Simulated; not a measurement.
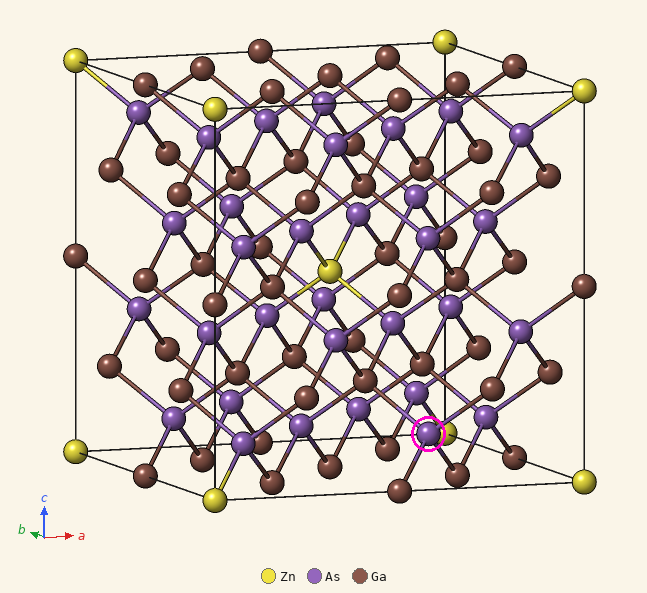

The figure gives a ball-and-stick picture of the atoms, viewed slightly off an axis. The wireframe shows the drawn cell (a repeat of the simulation cell).

The composition is ZnGa15As16.

Q: What lies around Zn?

A: Each Zn has four As in a tetrahedral arrangement.

Q: What sits at the ringed site, and what is around it?

A: It is an arsenic atom, bonded to four Ga in a tetrahedral arrangement.

Q: What does the coordination shell of Ga look like?

A: Each Ga has four As in a tetrahedral arrangement.

Q: Describe the bonded network.

A: The bonds build a three-dimensional framework.

It goes back to a structure listed in the Materials Project, repeated into a supercell with a point defect put in. The atoms were relaxed in a fixed cell with DFT LDA, scalar-relativistic, plane waves, PAW.

The LDA relaxation behind this (32 atoms in its input) took 19 min (wall time) on 4 threads of Intel Xeon at 2.7 GHz, with a peak memory of 5.8 GiB. The host was shared, and the program was a development build.
